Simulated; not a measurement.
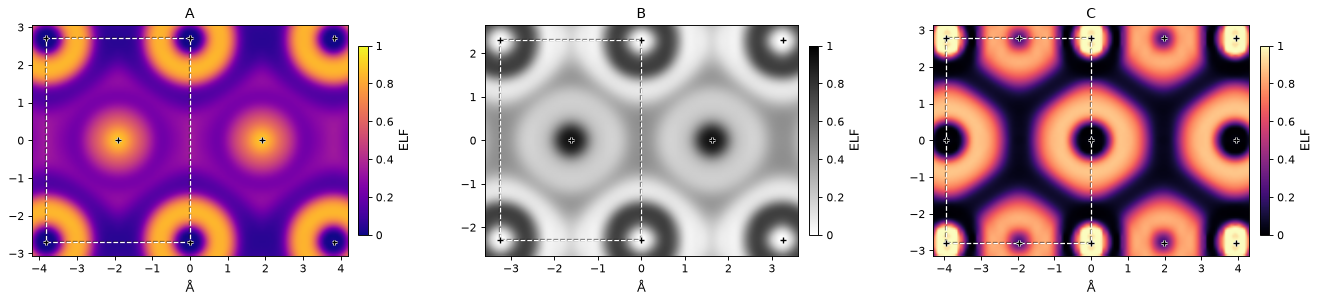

The electron localisation function of 3 systems, each on a plane through atoms (crosses mark nuclei in the plane).

The calculation used DFT PBE, scalar-relativistic, plane waves, PAW.

System 1: ScCu, the (11̄0) plane of the conventional cell. Space group Pm-3m; computed without spin polarisation.

```cif
data_structure
_symmetry_space_group_name_H-M 'P 1'
_symmetry_Int_Tables_number 1
_cell_length_a 3.2560
_cell_length_b 3.2560
_cell_length_c 3.2560
_cell_angle_alpha 90.000
_cell_angle_beta 90.000
_cell_angle_gamma 90.000
_cell_volume 34.52
loop_
_atom_site_label
_atom_site_type_symbol
_atom_site_fract_x
_atom_site_fract_y
_atom_site_fract_z
_atom_site_occupancy
Sc1 Sc 0.50000 0.50000 0.50000 1
Cu1 Cu 0.00000 0.00000 0.00000 1
```

System 2: LaAg, the (011) plane of the conventional cell. Space group Pm-3m.

```
La Ag
1.0
     3.83064    0.00000    0.00000
     0.00000    3.83064    0.00000
     0.00000    0.00000    3.83064
La Ag
1 1
Cartesian
  1.9153 1.9153 1.9153
  0.0000 0.0000 0.0000
```

System 3: Li3BrO, the (11̄0) plane of the conventional cell. Space group Pm-3m; changed on purpose from its base cell (volume × 0.97).

```yaml
crystal:
  lattice:
    - [3.94688, 0.00000, 0.00000]
    - [0.00000, 3.94688, 0.00000]
    - [0.00000, 0.00000, 3.94688]
  atoms:
    - { symbol: Li, position: [0.50000, 0.00000, 0.00000] }
    - { symbol: Li, position: [0.00000, 0.50000, 0.00000] }
    - { symbol: Li, position: [0.00000, 0.00000, 0.50000] }
    - { symbol: Br, position: [0.50000, 0.50000, 0.50000] }
    - { symbol: O, position: [0.00000, 0.00000, 0.00000] }
```

> Which map belongs to which system?

Panel A is system 2, LaAg: the plane holds La and Ag. La–Ag (3.32 Å): the ELF is about 0.15 at the midpoint (no shared electron pair shows on this line). Panel B is system 1, ScCu: the plane holds Sc and Cu. Sc–Cu (2.82 Å): the ELF is about 0.25 at the midpoint; no shared electron pair shows on this line. Panel C is system 3, Li3BrO: the plane holds Li, Br and O. Li–O (1.97 Å): the ELF peaks at about 0.85 in the valence shell of O, 0.7 Å from its nucleus, and falls to about 0 next to Li (a closed-shell, largely ionic contact).

Run times: 3 timed runs behind this (PBE single point; inputs of 2 to 5 atoms) needed 3.8 to 41 s of wall time each, on one thread of Arm Neoverse N1. Launch command: `dft run input.yaml --threads 1 --pin off --max-ram 2560MiB --backend cpu --events-out ev --progress --plain --runs-dir out`. The hosts were shared, so the times are rough. The program was a development build.
